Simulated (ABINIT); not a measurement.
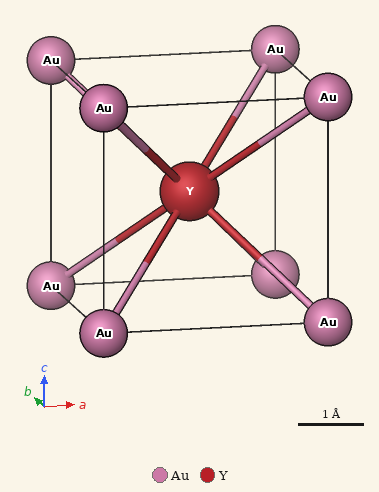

Fig. 1: The structure (ball-and-stick view of the cell of the calculation, seen slightly off an axis). An atom can appear more than once, as a periodic image.

## Phonon bands calculation, with input and output: YAu (part 1 of 4)

- system: YAu (Pm-3m, 2 atoms in the cell)
- method: Kohn-Sham DFT of a periodic cell, LDA, HGH LDA, no spin polarisation (ABINIT 10.8.3)

The structure derives from an entry of the Crystallography Open Database.

### Output
```
.Version 10.8.3 of ABINIT
 DATASET    1 : space group Pm -3 m (#221); Bravais cP (primitive cubic)
================================================================================
 Values of the parameters that define the memory need for DATASET  1.
     intxc =       0    ionmov =       0      iscf =       7    lmnmax =       7
     lnmax =       7     mgfft =      24  mpssoang =       3    mqgrid =    3001
     natom =       2  nloc_mem =       1    nspden =       1   nspinor =       1
    nsppol =       1      nsym =      48    n1xccc =       0    ntypat =       2
    occopt =       4   xclevel =       1
       mpw =         772          nfft =       13824          nkpt =          35
================================================================================
================================================================================

 DATASET    2 : space group Pm -3 m (#221); Bravais cP (primitive cubic)
================================================================================
 Values of the parameters that define the memory need for DATASET  2 (RF).
     intxc =       0      iscf =       7    lmnmax =       7     lnmax =       7
     mgfft =      24  mpssoang =       3    mqgrid =    3001     natom =       2
  nloc_mem =       1    nspden =       1   nspinor =       1    nsppol =       1
      nsym =      48    n1xccc =       0    ntypat =       2    occopt =       4
   xclevel =       1
      nfft =       13824          nkpt =         260
================================================================================
================================================================================

 DATASET    3 : space group Pm -3 m (#221); Bravais cP (primitive cubic)
================================================================================
 Values of the parameters that define the memory need for DATASET  3 (RF).
     intxc =       0      iscf =       7    lmnmax =       7     lnmax =       7
     mgfft =      24  mpssoang =       3    mqgrid =    3001     natom =       2
  nloc_mem =       1    nspden =       1   nspinor =       1    nsppol =       1
      nsym =      48    n1xccc =       0    ntypat =       2    occopt =       4
   xclevel =       1
      nfft =       13824          nkpt =         512
================================================================================
================================================================================

 DATASET    4 : space group Pm -3 m (#221); Bravais cP (primitive cubic)
================================================================================
 Values of the parameters that define the memory need for DATASET  4 (RF).
     intxc =       0      iscf =       7    lmnmax =       7     lnmax =       7
     mgfft =      24  mpssoang =       3    mqgrid =    3001     natom =       2
  nloc_mem =       1    nspden =       1   nspinor =       1    nsppol =       1
      nsym =      48    n1xccc =       0    ntypat =       2    occopt =       4
   xclevel =       1
      nfft =       13824          nkpt =         512
================================================================================
================================================================================

 DATASET    5 : space group Pm -3 m (#221); Bravais cP (primitive cubic)
================================================================================
 Values of the parameters that define the memory need for DATASET  5 (RF).
     intxc =       0      iscf =       7    lmnmax =       7     lnmax =       7
     mgfft =      24  mpssoang =       3    mqgrid =    3001     natom =       2
  nloc_mem =       1    nspden =       1   nspinor =       1    nsppol =       1
      nsym =      48    n1xccc =       0    ntypat =       2    occopt =       4
   xclevel =       1
      nfft =       13824          nkpt =         512
================================================================================
================================================================================

--------------------------------------------------------------------------------
------------- Echo of variables that govern the present computation ------------
--------------------------------------------------------------------------------
 -outvars: echo values of preprocessed input variables --------
            acell      1.8897261259E+00  1.8897261259E+00  1.8897261259E+00 Bohr
              amu      1.96966540E+02  8.89058500E+01
             ecut      1.40000000E+01 Hartree
           getwfk1          0
           getwfk2          1
           getwfk3          1
           getwfk4          1
           getwfk5          1
                       outvar_i_n : Printing only first  50 k-points.
              ixc           7
           jdtset        1    2    3    4    5
                       outvar_i_n : Printing only first  50 k-points.
           kptopt1          1
           kptopt2          2
           kptopt3          3
           kptopt4          3
           kptopt5          3
         kptrlatt        8    0    0      0    8    0      0    0    8
          kptrlen      5.38042823E+01
            natom           2
            nband1         10
            nband2         10
            nband3         10
            nband4         10
            nband5         10
           nbdbuf1          4
           nbdbuf2          2
           nbdbuf3          2
           nbdbuf4          2
           nbdbuf5          2
           ndtset           5
            ngfft          24      24      24
             nkpt1         35
             nkpt2        260
             nkpt3        512
             nkpt4        512
             nkpt5        512
            nline1          6
            nline2          4
            nline3          4
            nline4          4
            nline5          4
             nqpt1          0
             nqpt2          1
             nqpt3          1
             nqpt4          1
             nqpt5          1
            nstep          80
             nsym          48
           ntypat           2
                       prtocc : prtvol=0, do not print more k-points.
                       prtocc : prtvol=0, do not print more k-points.
                       prtocc : prtvol=0, do not print more k-points.
                       prtocc : prtvol=0, do not print more k-points.
           occopt           4
        optdriver1          0
        optdriver2          1
        optdriver3          1
        optdriver4          1
        optdriver5          1
           prtden           0
        prtebands           0
           prteig           0
            prtwf1          1
            prtwf2          0
            prtwf3          0
            prtwf4          0
            prtwf5          0
              qpt1     0.00000000E+00  0.00000000E+00  0.00000000E+00
              qpt2     0.00000000E+00  0.00000000E+00  0.00000000E+00
              qpt3     5.00000000E-01  0.00000000E+00  0.00000000E+00
              qpt4     5.00000000E-01  5.00000000E-01  0.00000000E+00
              qpt5     5.00000000E-01  5.00000000E-01  5.00000000E-01
           rfphon1          0
           rfphon2          1
           rfphon3          1
           rfphon4          1
           rfphon5          1
            rprim      3.5590000000E+00  0.0000000000E+00  0.0000000000E+00
                       0.0000000000E+00  3.5590000000E+00  0.0000000000E+00
                       0.0000000000E+00  0.0000000000E+00  3.5590000000E+00
          spgroup         221
           tolvrs1     1.00000000E-15
           tolvrs2     1.00000000E-10
           tolvrs3     1.00000000E-10
           tolvrs4     1.00000000E-10
           tolvrs5     1.00000000E-10
           tolwfr1     1.00000000E-14
           tolwfr2     0.00000000E+00
           tolwfr3     0.00000000E+00
           tolwfr4     0.00000000E+00
           tolwfr5     0.00000000E+00
           tsmear      7.34986000E-03 Hartree
            typat      1  2
                       outvars : Printing only first  50 k-points.
           xangst      0.0000000000E+00  0.0000000000E+00  0.0000000000E+00
                       1.7795000000E+00  1.7795000000E+00  1.7795000000E+00
            xcart      0.0000000000E+00  0.0000000000E+00  0.0000000000E+00
                       3.3627676411E+00  3.3627676411E+00  3.3627676411E+00
             xred      0.0000000000E+00  0.0000000000E+00  0.0000000000E+00
                       5.0000000000E-01  5.0000000000E-01  5.0000000000E-01
            znucl       79.00000   39.00000

================================================================================

 chkinp: Checking input parameters for consistency, jdtset=   1.

 chkinp: Checking input parameters for consistency, jdtset=   2.

 chkinp: Checking input parameters for consistency, jdtset=   3.

 chkinp: Checking input parameters for consistency, jdtset=   4.

 chkinp: Checking input parameters for consistency, jdtset=   5.

================================================================================
== DATASET  1 ==================================================================

--- !DatasetInfo
iteration_state: {dtset: 1, }
dimensions: {natom: 2, nkpt: 35, mband: 10, nsppol: 1, nspinor: 1, nspden: 1, mpw: 772, }
cutoff_energies: {ecut:  14.0, pawecutdg:  -1.0, }
electrons: {nelect:   4.00000000E+00, charge:   0.00000000E+00, occopt:   4.00000000E+00, tsmear:   7.34986000E-03, }
meta: {optdriver: 0, ionmov: 0, optcell: 0, iscf: 7, paral_kgb: 0, }
...

 Exchange-correlation functional for the present dataset will be:
  LDA: Perdew-Wang 92 LSD fit to Ceperley-Alder data - ixc=7
  J.P.Perdew and Y.Wang, PRB 45, 13244 (1992)

 Real(R)+Recip(G) space primitive vectors, cartesian coordinates (Bohr,Bohr^-1):
 R(1)=  6.7255353  0.0000000  0.0000000  G(1)=  0.1486870  0.0000000  0.0000000
 R(2)=  0.0000000  6.7255353  0.0000000  G(2)=  0.0000000  0.1486870  0.0000000
 R(3)=  0.0000000  0.0000000  6.7255353  G(3)=  0.0000000  0.0000000  0.1486870
 Unit cell volume ucvol=  3.0421496E+02 bohr^3
 Angles (23,13,12)=  9.00000000E+01  9.00000000E+01  9.00000000E+01 degrees

 getcut: wavevector=  0.0000  0.0000  0.0000  ngfft=  24  24  24
         ecut(hartree)=     14.000   => boxcut(ratio)=   2.11863

--- Pseudopotential description ------------------------------------------------
- pspini: atom type   1  psp file is ./Au.hgh
  79.00000   1.00000     10605                znucl, zion, pspdat
    3    1    1    0      2001   0.00000      pspcod,pspxc,lmax,lloc,mmax,r2well

 pspatm : COMMENT -
  the projectors are not normalized,
  so that the KB energies are not consistent with
  definition in PRB44, 8503 (1991).
  However, this does not influence the results obtained hereafter.

- pspini: atom type   2  psp file is ./Y.hgh
  39.00000   3.00000     10605                znucl, zion, pspdat
    3    1    2    0      2001   0.00000      pspcod,pspxc,lmax,lloc,mmax,r2well

 pspatm : COMMENT -
  the projectors are not normalized,
  so that the KB energies are not consistent with
  definition in PRB44, 8503 (1991).
  However, this does not influence the results obtained hereafter.

  -6.62138284E+01                                ecore*ucvol(ha*bohr**3)
--------------------------------------------------------------------------------

================================================================================

--- !BeginCycle
iteration_state: {dtset: 1, }
solver: {iscf: 7, nstep: 80, nline: 6, wfoptalg: 0, }
tolerances: {tolwfr: 1.00E-14, tolvrs: 1.00E-15, }
...

     iter   Etot(hartree)      deltaE(h)  residm     vres2
 ETOT  1  -2.2686313387991    -2.269E+00 4.097E-03 1.737E+01
 ETOT  2  -2.2754263212441    -6.795E-03 7.414E-07 2.226E+00
 ETOT  3  -2.2761547844239    -7.285E-04 7.449E-05 9.575E-03
 ETOT  4  -2.2761597609307    -4.977E-06 2.527E-07 2.294E-04
 ETOT  5  -2.2761597996434    -3.871E-08 4.026E-09 5.741E-06
 ETOT  6  -2.2761598010185    -1.375E-09 5.757E-11 1.872E-07
 ETOT  7  -2.2761598010740    -5.544E-11 3.939E-12 1.599E-09
 ETOT  8  -2.2761598010743    -3.118E-13 6.461E-14 1.616E-11
 ETOT  9  -2.2761598010743    -1.954E-14 7.812E-15 1.571E-13
 ETOT 10  -2.2761598010743    -3.997E-15 7.990E-15 2.717E-15
 ETOT 11  -2.2761598010743     2.442E-14 8.013E-15 2.936E-17

 At SCF step   11  max residual=  8.01E-15 < tolwfr=  1.00E-14 AND vres2   =  2.94E-17 < tolvrs=  1.00E-15 =>converged.

 Cartesian components of stress tensor (hartree/bohr^3)
  sigma(1 1)=  9.24613410E-04  sigma(3 2)=  0.00000000E+00
  sigma(2 2)=  9.24613410E-04  sigma(3 1)=  0.00000000E+00
  sigma(3 3)=  9.24613410E-04  sigma(2 1)=  0.00000000E+00

--- !ResultsGS
iteration_state: {dtset: 1, }
comment   : Summary of ground state results
lattice_vectors:
- [  6.7255353,   0.0000000,   0.0000000, ]
- [  0.0000000,   6.7255353,   0.0000000, ]
- [  0.0000000,   0.0000000,   6.7255353, ]
lattice_lengths: [   6.72554,    6.72554,    6.72554, ]
lattice_angles: [ 90.000,  90.000,  90.000, ] # degrees, (23, 13, 12)
lattice_volume:   3.0421496E+02
convergence: {deltae:  2.442E-14, res2:  2.936E-17, residm:  8.013E-15, diffor: null, }
etotal    :  -2.27615980E+00
entropy   :   0.00000000E+00
fermie    :   1.43552416E-01
cartesian_stress_tensor: # hartree/bohr^3
- [  9.24613410E-04,   0.00000000E+00,   0.00000000E+00, ]
- [  0.00000000E+00,   9.24613410E-04,   0.00000000E+00, ]
- [  0.00000000E+00,   0.00000000E+00,   9.24613410E-04, ]
pressure_GPa:  -2.7203E+01
xred      :
- [  0.0000E+00,   0.0000E+00,   0.0000E+00, Au]
- [  5.0000E-01,   5.0000E-01,   5.0000E-01,  Y]
cartesian_forces: # hartree/bohr
- [ -0.00000000E+00,  -0.00000000E+00,  -0.00000000E+00, ]
- [ -0.00000000E+00,  -0.00000000E+00,  -0.00000000E+00, ]
force_length_stats: {min:   0.00000000E+00, max:   0.00000000E+00, mean:   0.00000000E+00, }
...

 Integrated electronic density in atomic spheres:
 ------------------------------------------------
 Atom  Sphere_radius  Integrated_density
    1        2.00000          0.34513154
    2        2.00000          0.34599767
================================================================================

 ----iterations are completed or convergence reached----

 Mean square residual over all n,k,spin=   20.265E-16; max=  80.130E-16
 reduced coordinates (array xred) for    2 atoms
       0.000000000000      0.000000000000      0.000000000000
       0.500000000000      0.500000000000      0.500000000000
 rms dE/dt=  0.0000E+00; max dE/dt=  0.0000E+00; dE/dt below (all hartree)
    1       0.000000000000      0.000000000000      0.000000000000
    2       0.000000000000      0.000000000000      0.000000000000

 cartesian coordinates (angstrom) at end:
    1      0.00000000000000     0.00000000000000     0.00000000000000
    2      1.77950000000000     1.77950000000000     1.77950000000000

 cartesian forces (hartree/bohr) at end:
    1     -0.00000000000000    -0.00000000000000    -0.00000000000000
    2     -0.00000000000000    -0.00000000000000    -0.00000000000000
 frms,max,avg= 0.0000000E+00 0.0000000E+00   0.000E+00  0.000E+00  0.000E+00 h/b

 cartesian forces (eV/Angstrom) at end:
    1     -0.00000000000000    -0.00000000000000    -0.00000000000000
    2     -0.00000000000000    -0.00000000000000    -0.00000000000000
 frms,max,avg= 0.0000000E+00 0.0000000E+00   0.000E+00  0.000E+00  0.000E+00 e/A
 length scales=  1.889726125908  1.889726125908  1.889726125908 bohr
              =  1.000000000000  1.000000000000  1.000000000000 angstroms
 Fermi (or HOMO) energy (hartree) =   0.14355   Average Vxc (hartree)=  -0.27595
 Eigenvalues (hartree) for nkpt=  35  k points:
 kpt#   1, nband= 10, wtk=  0.00195, kpt=  0.0000  0.0000  0.0000 (reduced coord)
  -0.12438    0.17134    0.17134    0.32261    0.32261    0.32261    0.41017    0.41017
   0.41017    0.53026
      occupation numbers for kpt#   1
   2.00000    0.00000    0.00000    0.00000    0.00000    0.00000    0.00000    0.00000
   0.00000    0.00000
 prteigrs : prtvol=0 or 1, do not print more k-points.

--- !EnergyTerms
iteration_state     : {dtset: 1, }
comment             : Components of total free energy in Hartree
kinetic             :  1.35053979640392E+00
hartree             :  6.94210885724459E-03
xc                  : -8.63863614001216E-01
Ewald energy        : -2.46705944010630E+00
psp_core            : -2.17654741779240E-01
local_psp           :  3.09179024949601E-01
non_local_psp       : -3.93939413554018E-01
internal            : -2.27585627923000E+00
'-kT*entropy'       : -3.03521844295147E-04
total_energy        : -2.27615980107430E+00
total_energy_eV     : -6.19374635046080E+01
band_energy         :  1.55306457412622E-01
...

 Cartesian components of stress tensor (hartree/bohr^3)
  sigma(1 1)=  9.24613410E-04  sigma(3 2)=  0.00000000E+00
  sigma(2 2)=  9.24613410E-04  sigma(3 1)=  0.00000000E+00
  sigma(3 3)=  9.24613410E-04  sigma(2 1)=  0.00000000E+00

-Cartesian components of stress tensor (GPa)         [Pressure= -2.7203E+01 GPa]
- sigma(1 1)=  2.72030657E+01  sigma(3 2)=  0.00000000E+00
- sigma(2 2)=  2.72030657E+01  sigma(3 1)=  0.00000000E+00
- sigma(3 3)=  2.72030657E+01  sigma(2 1)=  0.00000000E+00

================================================================================
== DATASET  2 ==================================================================

--- !DatasetInfo
iteration_state: {dtset: 2, }
dimensions: {natom: 2, nkpt: 260, mband: 10, nsppol: 1, nspinor: 1, nspden: 1, mpw: 772, }
cutoff_energies: {ecut:  14.0, pawecutdg:  -1.0, }
electrons: {nelect:   4.00000000E+00, charge:   0.00000000E+00, occopt:   4.00000000E+00, tsmear:   7.34986000E-03, }
meta: {optdriver: 1, rfphon: 1, }
...

 mkfilename : getwfk/=0, take file _WFK from output of DATASET   1.
```

Timing: the ABINIT run behind this took 6.7 min of wall time on one thread of Intel Xeon Platinum 8488C (Sapphire Rapids). The host was shared with other jobs.
